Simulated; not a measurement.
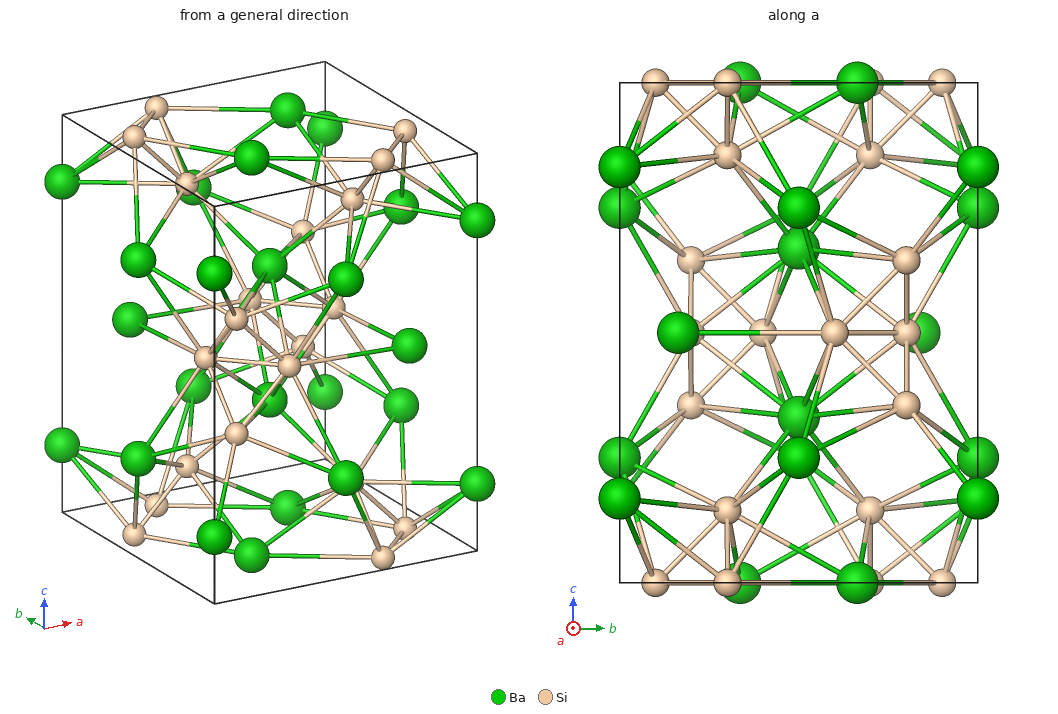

A ball-and-stick picture of a crystal structure, seen from a general direction and along the a axis. One conventional unit cell is framed, with atoms on its boundary repeated.

The lattice constants are a = 8.546 Å, b = 8.546 Å, c = 11.931 Å, α = 90.00°, β = 90.00°, γ = 90.00°.

Bonds are drawn for Ba–Si up to 4.19 Å, Si–Si up to 2.58 Å (cut-off distances).

### Determine the stoichiometry.

Ba₃Si₄. The cell holds 12 Ba, 16 Si, counting shared atoms by their share.

### Give the coordination environment of Ba.

Eight Si at about 3.3 to 3.7 Å.

### Does the bonding give isolated units, chains, sheets or a framework?

With all bonds counted the structure is a three-dimensional framework. Leaving out the bonds to Ba, what remains is separate Si4 groups.

The initial geometry was a structure listed in the Materials Project. Atoms and cell were optimised with DFT PBE, scalar-relativistic, plane waves, PAW.

Time and hardware: the PBE cell relaxation behind this (28 atoms in its input) took 25 min of wall time on one thread of Arm Neoverse V2, with a peak memory of 2.2 GiB. The host was shared with other jobs. The program was a development build.
